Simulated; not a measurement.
RbGaO2: single-point calculation

The run: single-point calculation of RbGaO2 (Fd-3m, 8 atoms in the cell). Method and program: DFT PBEsol, scalar-relativistic, plane waves, PAW, no spin polarisation.

The structure derives from a Materials Project entry. Figures and captions count atoms from 1; the log counts them from 0 in places.

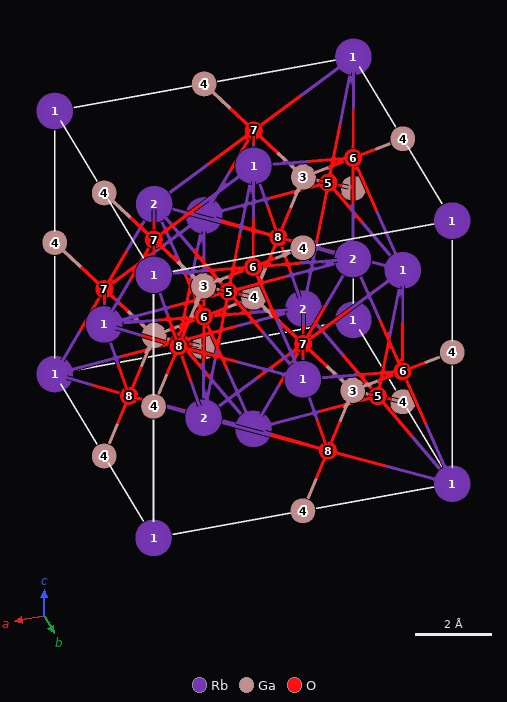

*The input geometry (ball-and-stick view of the cell 4 times as large as that of the calculation, set on its symmetry axes, seen at an oblique angle; atoms are numbered from 1 in the order of the input).*

## The input
```yaml
crystal:
  lattice:
    - [0.0, 4.17987438, 4.17987438]
    - [4.17987438, 0.0, 4.17987438]
    - [4.17987438, 4.17987438, 0.0]
  atoms:
    - { symbol: Rb, position: [0.0, 0.0, 0.0] }
    - { symbol: Rb, position: [0.25, 0.25, 0.25] }
    - { symbol: Ga, position: [0.75, 0.75, 0.75] }
    - { symbol: Ga, position: [0.5, 0.5, 0.5] }
    - { symbol: O, position: [0.625, 0.625, 0.625] }
    - { symbol: O, position: [0.125, 0.625, 0.625] }
    - { symbol: O, position: [0.625, 0.125, 0.625] }
    - { symbol: O, position: [0.625, 0.625, 0.125] }
basis:
  ecutwfc: 420
kpoints:
  mp_grid: { grid: [4, 4, 4] }
hamiltonian:
  xc: pbesol
scf:
  occupations: { method: gaussian, width: 0.1 }
output:
  forces: true
  stress: true
  eigenvalues: true
```

Run on 4 threads of an x86-64 CPU, shared host.

Launched with:
```bash
dft run input.yaml --threads 4 --pin off --max-ram 5120MiB --backend cpu --events-out ev --progress --plain --runs-dir out
```

## Log
```
Engine: dft, x86_64-unknown-linux-gnu
Pseudopotentials: kind: paw
Pseudopotential: Rb, paw, valence charge 9, recommended cutoff 420 eV (normal), Rb.paw
Pseudopotential: Ga, paw, valence charge 13, recommended cutoff 420 eV (normal), Ga.paw
Pseudopotential: O, paw, valence charge 6, recommended cutoff 420 eV (normal), O.paw
Functional definition: PBEsol
  exchange = pbesol_x
  correlation = pbesol_c
Crystal: 8 atoms, lattice volume = 146.056 Å³
Basis set: ecut = 420 eV, 2837 PW (Γ), exchange–correlation on 80×80×80 points (8 copies of the dense FFT grid, shifted against one another)
Bands: 42, of which v1, the nominal top of the filled ones, is band 34 counted from 1 (33 counted from 0)
Symmetry: 48 space group operations
Space group: Fd-3m (ITA 227), of the structure as read, at distance tolerance 5.3e-5 Å
k-points: 8 of 64
Non-local potential: Rb, projectors of the file, l = 0: 3, l = 1: 2, l = 2: 2
Non-local potential: Ga, projectors of the file, l = 0: 2, l = 1: 2, l = 2: 3, l = 3: 1
Non-local potential: O, projectors of the file, l = 0: 2, l = 1: 2, l = 2: 1
PAW form: soft (Blöchl's): semilocal exchange-correlation on the pseudo side does not see the compensation charge
PAW frozen core: Rb, regenerated for the run's functional, and the local potential with it (the file was generated under x = pbe(κ = 0.804, μ = 0.2195149727645171), c = pbe(β = 0.06672455060314922))
PAW frozen core: Ga, regenerated for the run's functional, and the local potential with it (the file was generated under x = pbe(κ = 0.804, μ = 0.2195149727645171), c = pbe(β = 0.06672455060314922))
PAW frozen core: O, regenerated for the run's functional, and the local potential with it (the file was generated under x = pbe(κ = 0.804, μ = 0.2195149727645171), c = pbe(β = 0.06672455060314922))
PAW one-centre angular grid: Rb, 110 points (default); XC on 64 Gauss nodes
PAW one-centre angular grid: Ga, 590 points (default); XC on 64 Gauss nodes
PAW one-centre angular grid: O, 110 points (default); XC on 64 Gauss nodes
Initial density: superposition of atomic densities (neutral atoms: chi_scale 0, normalization atom), corrected by the library's trained network
Initial wavefunctions: pseudopotential atomic-orbital guess
Functional: x = pbesol(κ = 0.804, μ = 0.12345679012345678), c = pbesol(β = 0.046)
SCF iter   1: F=—  HF=-16167.473138 eV  |F-HF|=—  |Δ(HF+E_count)|=         —  Δρ=1.19e-2  dr2=1.76e-1  ethr=1.77e-3  ⟨swp⟩=7.0  Hψ=1549  notcnv=0
preconditioner: auto → Resta (q_TF=auto, 2.402 Å⁻¹)  ε∞=3.7  [insulator: Δε(μ)=2.368 eV  Ē_g=14.897 eV  σ=0.100 eV  W_gap=1.00  n_scr=26 (ndim 8)  ℏωp=24.6 eV  f_vac=0.046  D(μ)=0.00/eV (n_scr^D=0)  ε∞_Penn≈3.7]
SCF iter   2: F=—  HF=-16167.426894 eV  |F-HF|=—  |Δ(HF+E_count)|=   4.62e-2  Δρ=2.62e-3  dr2=4.33e-3  ethr=2.59e-4  ⟨swp⟩=2.0  Hψ=689  notcnv=0  defer=13
SCF iter   3: F=—  HF=-16167.426190 eV  |F-HF|=—  |Δ(HF+E_count)|=   7.04e-4  Δρ=8.13e-4  dr2=7.69e-4  ethr=6.37e-6  ⟨swp⟩=2.0  Hψ=566  notcnv=0  defer=6
automatic band count: iteration 3 solves 41 bands in place of 42: the levels show a gap, and the empty bands left out lie too high to hold charge; the band table lists the bands solved (type scf.n_extra_bands for more)
SCF iter   4: F=—  HF=-16167.426401 eV  |F-HF|=—  |Δ(HF+E_count)|=   2.12e-4  Δρ=3.34e-4  dr2=1.02e-4  ethr=1.13e-6  ⟨swp⟩=2.0  Hψ=523  notcnv=0  defer=6
SCF iter   5: F=—  HF=-16167.426365 eV  |F-HF|=—  |Δ(HF+E_count)|=   3.64e-5  Δρ=7.80e-5  dr2=9.82e-6  ethr=1.50e-7  ⟨swp⟩=2.0  Hψ=542  notcnv=0  defer=6
SCF iter   6: F=—  HF=-16167.426392 eV  |F-HF|=—  |Δ(HF+E_count)|=   2.72e-5  Δρ=2.87e-5  dr2=1.44e-6  ethr=1.44e-8  ⟨swp⟩=2.0  Hψ=463  notcnv=0  defer=6
SCF iter   7: F=-16167.426392 eV  HF=-16167.426392 eV  |F-HF|=4.00e-9  |Δ(HF+E_count)|=   2.48e-7  Δρ=4.16e-6  dr2=2.98e-8  ethr=1.47e-10  ⟨swp⟩=6.5  Hψ=1636  notcnv=0
SCF 1 converged in 7 iterations: F = -16167.426392 eV  dr2 = 2.98e-8
  greatest PAW one-centre occupation: 0.996 electrons in one spin orbital (limit 2), on the Ga atom at site 3 (counted from 0), in its partial waves of l = 2
SCF converged after 7 iterations
Free energy (F): -16167.426392 eV
Harris-Foulkes:  -16167.426392 eV  (|F-HF|=4.00e-9)
Internal energy: -16167.426392 eV  (E = F + TS)
E sigma→0 (E₀):  -16167.426392 eV
Fermi energy:    6.060275 eV
--- Per-component energies (eV) ---
  E_band       = -319.000360
  E_kinetic    = 1315.445557
  E_local      = -7834.474612  (includes V_loc(G=0)·N_el)
  E_nonlocal   = 1411.062162
  E_hartree    = 3309.009698
  E_xc         = -683.963185
  E_vxc        = -759.402395  (∫ρ·V_xc dr)
  E_paw        = -9663.935084  (= ΣΔE_a)
  E_vpaw       = -1069.661782  (= ΣTr[D̂ρ^β])
  E_aug_tail   = 0.009352  (compensation charges beyond the density's cutoff)
  E_ewald      = -4022.694728
  E_core_change = 2.114449  (= ΣΔE_core)
  E_smearing   = -0.000000  (= −TS)
  E_closure    = 0.000000  (closes the sum)
  Σ components = -16167.426392   (vs F -16167.426392, Δ=0.00e0)
--- Forces (eV/Å), atoms counted from 1 ---
  atom   1  Rb    -0.00000000     0.00000000    -0.00000000
  atom   2  Rb    -0.00000000     0.00000000    -0.00000000
  atom   3  Ga    -0.00000000     0.00000000     0.00000000
  atom   4  Ga    -0.00000000    -0.00000000    -0.00000000
  atom   5  O      0.00000000    -0.00000000    -0.00000000
  atom   6  O      0.00000000    -0.00000000     0.00000000
  atom   7  O      0.00000000     0.00000000     0.00000000
  atom   8  O      0.00000000    -0.00000000     0.00000000
  max |Σ_I F_I| component: 7.17e-17 eV/Å
--- Stress (GPa, compression-positive) ---
       -0.258079       0.000000      -0.000000
        0.000000      -0.258079      -0.000000
       -0.000000      -0.000000      -0.258079
  P = ⅓ Tr σ = -0.2581 GPa (-2.581 kbar)
--- Band table (eV; the first three rows and the last of 8) ---
  k-point 0: bands = ["-21.2499", "-21.0921", "-12.3678", "-11.6953", "-11.6953", "-11.6953", "-7.6800", "-7.6800", "-7.6800", "-7.3750", "-7.3750", "-7.2622", "-7.2622", "-6.5805", "-6.5805", "-6.5805", "-5.4806", "-5.4806", "-5.4806", "-5.0926", "-5.0926", "-5.0926", "-2.6124", "1.2520", "1.2520", "1.2520", "3.4462", "3.4462", "4.4214", "4.4214", "4.4214", "4.7732", "4.7732", "4.7732", "7.3323", "10.7923", "11.0558", "11.0558", "11.0558", "12.1435", "12.1435"]
  k-point 1: bands = ["-21.2331", "-21.1086", "-12.3062", "-11.7685", "-11.6956", "-11.6956", "-7.6755", "-7.6755", "-7.6093", "-7.3645", "-7.3645", "-7.2741", "-7.2741", "-6.8106", "-6.5969", "-6.5969", "-5.5187", "-5.5187", "-5.4860", "-5.0519", "-5.0460", "-5.0460", "-2.1174", "1.0899", "1.4042", "1.4042", "3.5355", "3.5355", "3.5664", "4.2562", "4.2562", "4.5911", "4.5911", "4.7766", "8.3063", "10.7700", "11.1315", "11.1315", "11.1503", "12.3008", "12.3008"]
  k-point 2: bands = ["-21.2100", "-21.1315", "-12.2198", "-11.8668", "-11.6959", "-11.6959", "-7.6711", "-7.6711", "-7.4981", "-7.3481", "-7.3481", "-7.2918", "-7.2918", "-7.0539", "-6.6132", "-6.6132", "-5.5510", "-5.5510", "-5.4431", "-5.0775", "-5.0051", "-5.0051", "-1.5167", "0.8397", "1.5852", "1.5852", "2.8960", "3.6844", "3.6844", "3.9015", "3.9015", "4.5217", "4.5217", "4.7803", "9.6363", "10.0387", "10.5906", "11.4995", "11.4995", "11.8139", "11.8139"]
  k-point 7: bands = ["-21.1707", "-21.1707", "-12.0465", "-12.0465", "-11.6974", "-11.6974", "-7.6597", "-7.6597", "-7.3383", "-7.3383", "-7.3198", "-7.3198", "-7.2976", "-7.2976", "-6.6478", "-6.6478", "-5.5640", "-5.5640", "-5.2672", "-5.2672", "-4.9565", "-4.9565", "-0.4309", "-0.4309", "1.9415", "1.9415", "3.1534", "3.1534", "3.7235", "3.7235", "4.2228", "4.2228", "4.3860", "4.3860", "10.3942", "10.3942", "10.7322", "10.7322", "11.9371", "11.9371", "12.3323"]
```

## Key numbers

| quantity | value |
| --- | --- |
| outcome | converged |
| space group (tolerance 0.01 Å) | Fd-3m (227) |
| electrons treated | 68 |
| free energy | −16167.4264 eV |
| Fermi energy | 6.060 eV |
| gap on the k-point mesh | 2.55 eV |
| pressure | −0.26 GPa |
| largest force (length of the vector) | under 0.001 eV/Å |
| wall time | 0.82 s (CPU time 2.3 s) |
| peak memory | 0.61 GiB |
